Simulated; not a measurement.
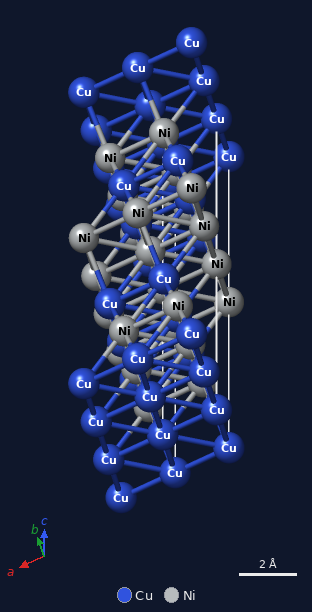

This is solid CuNi (set up in R-3m). Style: ball-and-stick. Shown: the conventional cell (3 times the calculation's cell), repeated 2 × 3 × 1 with one cell outlined, from a free direction. Lengths and directions refer to the drawn axes.

All numbers below come from an electronic-structure code, DFT PBE, scalar-relativistic, plane waves, PAW. Set-up: plane-wave cutoff 420 eV; k-point mesh 21 × 21 × 21; occupations gaussian; smearing width 0.1 eV; no spin polarisation.

Now this is done to it. The crystal is put under a hydrostatic pressure of −3 GPa. Cell and atoms are relaxed at that pressure.

**Predict the response.**

Energy change: +2.0 meV per atom. Pressure: 0.0 GPa before, −3.0 GPa after. Cell: a = b 2.513 → 2.528 Å (+0.6 %), c 12.409 → 12.483 Å (+0.6 %). Volume +1.8 %. No atom moves by more than 0.005 Å relative to the cell. Some distances before and after: Ni–Ni 2.513 → 2.528 Å, Cu–Cu 2.513 → 2.528 Å, Cu–Ni 2.526 → 2.541 Å. The space group stays R-3m (No. 166).

Run times: of two of the runs behind this (inputs of 2 atoms), the shorter needed 2.4 min of wall time and the longer 2.7 min, on one thread of Arm Neoverse V1 (where recorded). Of these: PBE cell relaxation, 2.4 min. Some hosts were shared, so the times are rough. The program was a development build.
